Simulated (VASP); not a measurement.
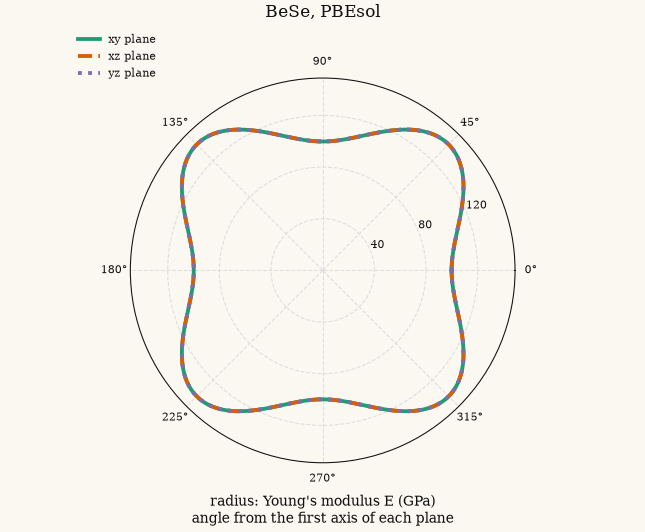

Plotted: Young's modulus as a function of direction in the xy, xz and yz planes for BeSe, space group F-43m (No. 216).

The given structure:
```
CELL_PARAMETERS angstrom
0.00000 2.56435 2.56435
2.56435 0.00000 2.56435
2.56435 2.56435 0.00000
ATOMIC_POSITIONS crystal
Be 0.00000 0.00000 0.00000
Se 0.25000 0.25000 0.25000
```

Calculation (VASP 6.6.1): plane-wave DFT, no spin polarisation; elastic constants in Voigt order on the axes of the given cell. Level: PBEsol.

```tsv
setting	value
k mesh	10×10×10
occupations	Gaussian
smearing width	0.01 eV
potentials	VASP PAW PBE potentials, recommended
wave cutoff	600 eV
```

Question: Between which limits does E lie over all directions?

Answer: Over all directions E runs from 100 to 158 GPa, a ratio of 1.58.

Question: What is E along the Cartesian axes and along their diagonal?

Answer: E is 100 GPa along x, y and z alike, and 158 GPa along the body diagonal x + y + z.

Cost: the PBEsol elastic-constant run behind this (2 atoms in its input) needed 8.1 min (wall time) on one MPI rank of Intel Xeon 6975P-C (Granite Rapids). The command was `mpirun -np 1 vasp_std > vasp.out`. The host was shared with other jobs.
